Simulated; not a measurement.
Al

Input file:

```
crystal:
  lattice:
    - [2.8270770242, 0.0, 0.0]
    - [-1.4135385121, 2.4483205214, 0.0]
    - [0.0, 0.0, 9.18599307]
  atoms:
    - { symbol: Al, position: [0.6666666667, 0.3333333333, 0.75] }
    - { symbol: Al, position: [0.0, 0.0, 0.5] }
    - { symbol: Al, position: [0.3333333333, 0.6666666667, 0.25] }
    - { symbol: Al, position: [0.0, 0.0, 0.0] }
hamiltonian:
  xc: r2scan
  pseudopotentials: { kind: paw }
kpoints:
  mp_grid: { grid: [11, 11, 3] }
scf:
  occupations: { method: fermi_dirac, width: 0.05 }
output:
  forces: true
  stress: true
  eigenvalues: true
  write_density: true
  write_potential: true
  elf: true
  volumetric_format: npy
```

Launched as:

```sh
dft run input.yaml --threads 2 --pin off --max-ram 5632MiB --backend cpu --events-out ev --progress --plain --runs-dir out
```

Below, planes, directions and counts refer to the conventional cell (a = 2.83 Å, b = 2.83 Å, c = 9.19 Å, α = 90.00°, β = 90.00°, γ = 120.00°).

Space group P6₃/mmc; a cell that goes back to a database of computed crystals (as listed there, or changed since), not necessarily the ambient phase.

All numbers below come from Kohn-Sham DFT of a periodic cell, r2SCAN, built-in PAW.

> What will maps of the valence pseudo-density and electron localisation function show?

Al–Al (2.83 Å): ρ at the midpoint is about 0.21 e/Å³; the ELF peaks at about 0.65 between the atoms.

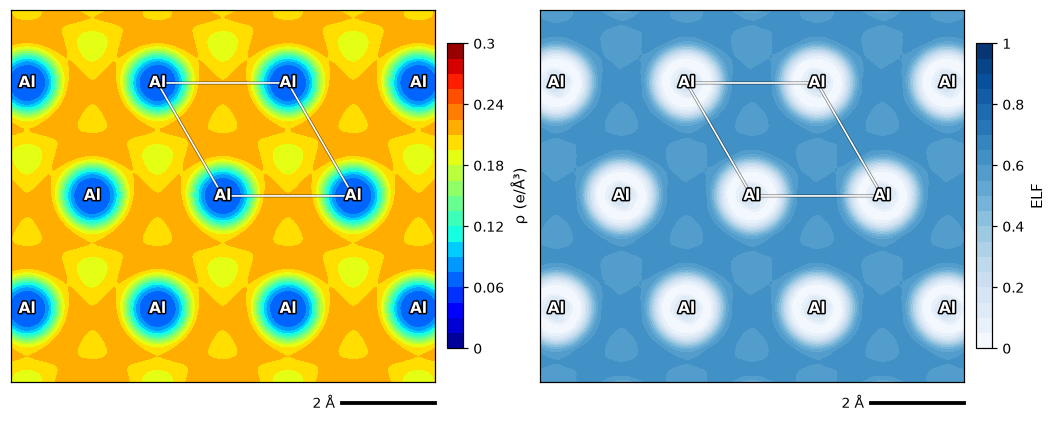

Computed valence pseudo-density and electron localisation function on the (001) plane of the conventional cell, in this order. 

In a PAW calculation such maps are meaningful between the atoms, not at the nuclei.

A run of the r2SCAN single point behind this (4 atoms in its input) took 4.5 s of wall time on 2 threads of Arm Neoverse V1, with a peak memory of 0.48 GiB. The host was shared, so the time is rough. The program was a development build.
